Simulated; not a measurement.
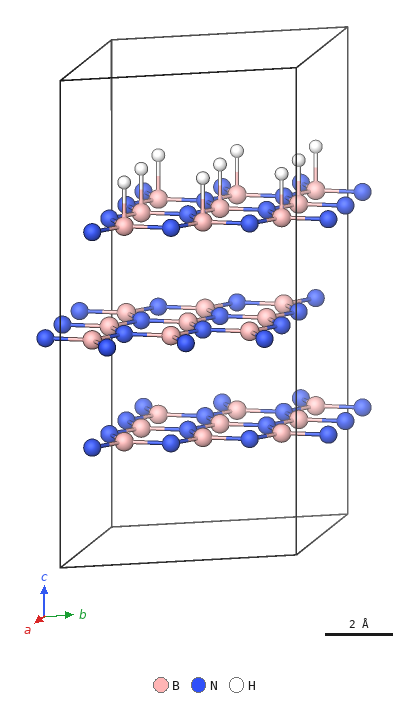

The input geometry (ball-and-stick view of the 3 × 3 repeat of the cell, with the vacuum cut short, seen slightly off an axis; bonded neighbours outside the cell are drawn too).

## Single-point calculation, with input and output: B3HN3 (part 1 of 3)

The run: single-point calculation of B3HN3 (slab, 7 atoms in the cell). Method and program: DFT, PBE, dispersion d3bj, plane waves, PAW, spin-polarised.

The structure derives from an entry of the Crystallography Open Database. Some settings of this run were made unusual or wrong on purpose.

### The input
```yaml
crystal:
  lattice:
    - [2.50643816, 0.0, 0.0]
    - [-1.25321908, 2.1706391196, 0.0]
    - [0.0, 0.0, 25.6168458209]
  atoms:
    - { symbol: B, position: [0.3333333333, 0.6666666667, 0.3318129039] }
    - { symbol: "N", position: [0.6666666667, 0.3333333333, 0.3318129039] }
    - { symbol: B, position: [0.6666666667, 0.3333333333, 0.4609631878] }
    - { symbol: "N", position: [0.3333333333, 0.6666666667, 0.4609631878] }
    - { symbol: B, position: [0.3333333333, 0.6666666667, 0.5901134717] }
    - { symbol: "N", position: [0.6666666667, 0.3333333333, 0.5901134717] }
    - { symbol: H, position: [0.3333333333, 0.6666666667, 0.6425161457], spin: 1.0 }
basis:
  ecutwfc: 420
  ecutrho_ratio: 1
kpoints:
  mp_grid: { grid: [12, 12, 1] }
hamiltonian:
  xc: pbe
  dispersion: d3bj
scf:
  occupations: { method: gaussian, width: 0.05 }
  max_iter: 60
output:
  forces: true
  eigenvalues: true
magnetization:
  spin_polarized: true
efield:
  axis: 3
  dipole_correction: true
  ramp_width: 0.04
```

Machine: 1 thread of Arm Neoverse V1, 24 GiB of memory available, shared host.

Launch command:
```bash
dft run input.yaml --threads 1 --pin off --max-ram 2560MiB --backend cpu --events-out ev --progress --plain --runs-dir out
```

### Log
```
Warning: basis.ecutrho_ratio = 1 (ecutrho = 420 eV) is below the records' recommended 1680 eV
settings of this run that can trade accuracy for cost: basis.ecutrho_ratio < 4. Do not mix this run's numbers with those of runs without the same settings; the input reference describes each key
Engine: dft, aarch64-unknown-linux-gnu
Pseudopotentials: kind: paw
Pseudopotential: B, paw, valence charge 3, recommended cutoff 420 eV (normal), B.paw
Pseudopotential: N, paw, valence charge 5, recommended cutoff 420 eV (normal), N.paw
Pseudopotential: H, paw, valence charge 1, recommended cutoff 420 eV (normal), H.paw
Functional definition: PBE
  parameter kappa = 0.804
  parameter beta = 0.06672455060314922
  exchange = pbe_x(kappa = kappa, mu = beta*pi^2/3)
  correlation = pbe_c(beta = beta)
Crystal: 7 atoms, lattice volume = 139.370 Å³
Basis set: ecut = 420 eV, 2719 PW (Γ), exchange–correlation on 32×32×256 points (8 copies of the dense FFT grid, shifted against one another)
Bands: 20, of which v1, the nominal top of the filled ones, is band 13 counted from 1 (12 counted from 0)
Symmetry: 6 space group operations
k-points: 19 of 144 (time reversal used)
Non-local potential: B, projectors of the file, l = 0: 2, l = 1: 2, l = 2: 1
Non-local potential: N, projectors of the file, l = 0: 2, l = 1: 2, l = 2: 1
Non-local potential: H, projectors of the file, l = 0: 2, l = 1: 1
PAW form: soft (Blöchl's): semilocal exchange-correlation on the pseudo side does not see the compensation charge
PAW one-centre angular grid: B, 110 points (default); XC on 64 Gauss nodes
PAW one-centre angular grid: N, 110 points (default); XC on 64 Gauss nodes
PAW one-centre angular grid: H, 110 points (default); XC on 64 Gauss nodes
Starting moments: Σ|m| = 1 μB on 1 of 7 sites
Initial wavefunctions: pseudopotential atomic-orbital guess
Functional: x = pbe(κ = 0.804, μ = 0.2195149727645171), c = pbe(β = 0.06672455060314922)
```

Cost: the run behind this (7 atoms in its input) needed 31 s of wall time on one thread of Arm Neoverse V1. The machine was shared, so the time is rough. The program was a development build.
